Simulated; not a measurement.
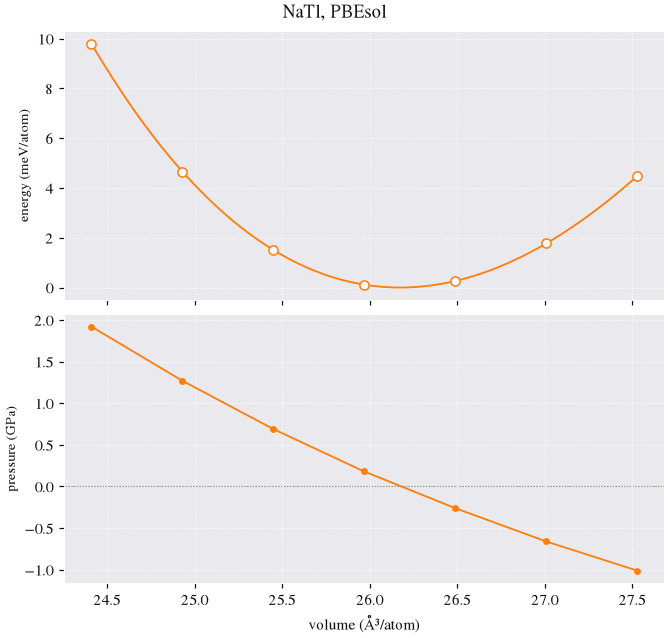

The picture above shows the energy and pressure against volume for NaTl, space group Fd-3m (No. 227).

Starting cell:
```xyz
4
Lattice="0.0000 3.7310 3.7310 3.7310 0.0000 3.7310 3.7310 3.7310 0.0000" Properties=species:S:1:pos:R:3 pbc="T T T"
Tl    5.5965    5.5965    5.5965
Tl    3.7310    3.7310    3.7310
Na    0.0000    0.0000    0.0000
Na    1.8655    1.8655    1.8655
```

How it was computed, with an electronic-structure code: all-electron LAPW DFT, no spin polarisation; energies at scaled volumes of the given cell, shape and fractions fixed, counted from the fit's minimum, third-order Birch-Murnaghan fit. Level: PBEsol.

- k mesh: 6×6×6
- occupations: Fermi–Dirac
- smearing width: 0.05 eV
- potentials: all electron LAPW, scalar relativistic
- program settings: basis error eV/atom 0.001

The numbers behind the figure:

```csv
volume (Å³/atom),energy (meV/atom),pressure (GPa)
24.41,9.80,1.92
24.93,4.66,1.27
25.45,1.51,0.69
25.97,0.11,0.18
26.49,0.26,-0.26
27.01,1.77,-0.66
27.53,4.48,-1.01
```

Keep in mind: spin-orbit coupling left out, heavy elements.

The PBEsol equation of state behind this (4 atoms in its input) took 47 s on 2 threads of Arm Neoverse V2. The host was shared, so the time is rough. The program was a development build.
